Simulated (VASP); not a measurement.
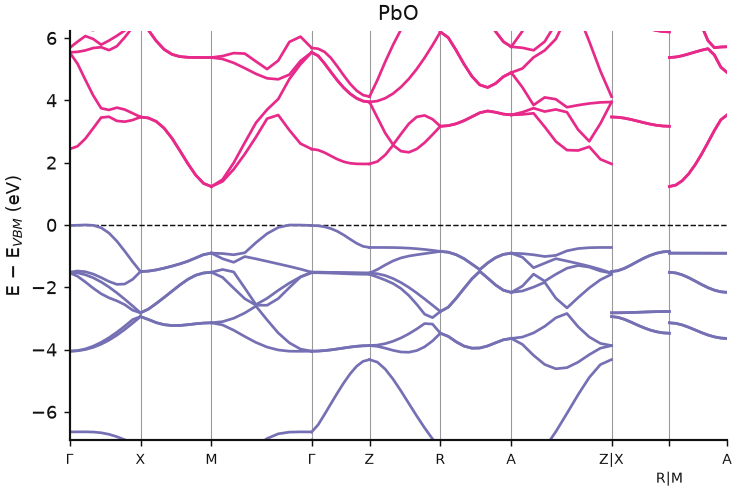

Band structure. Energies are counted from the top of the valence band.

Structure: PbO, space group P4/nmm, 4 atoms in the cell; a = 4.034 Å, c = 4.945 Å (tetragonal axes).

VASP; PBE with D3(BJ) dispersion, VASP PAW PBE potentials, release 64 (Pb_d, O_h), no spin polarisation, no spin-orbit coupling, 8×8×6 k mesh, 900 eV cutoff.

Q: Read off the fundamental gap and say whether it is direct.

A: The material is gapped. The gap along this path is 1.23 eV and indirect, from the valence-band top between Γ and X to the conduction-band bottom at M; the smallest direct gap is 2.14 eV, at M. At Γ the top valence band lies only 0.02 eV lower.

Q: How much do the top valence band and the lowest conduction band disperse along the path?

A: The top valence band spans 1.5 eV and the lowest conduction band 2.4 eV.

Spin-orbit coupling is left out, which matters for Pb. The cell was derived from a database entry in an earlier step, so it needn't be the measured one.

The PBE+D3(BJ) band structure behind this (4 atoms in its input) took 8.7 min (wall time) on one MPI rank of AMD EPYC 7R43 (Zen 3). Command: `mpirun -np 1 vasp_std > vasp.out`. The host was shared with other jobs.
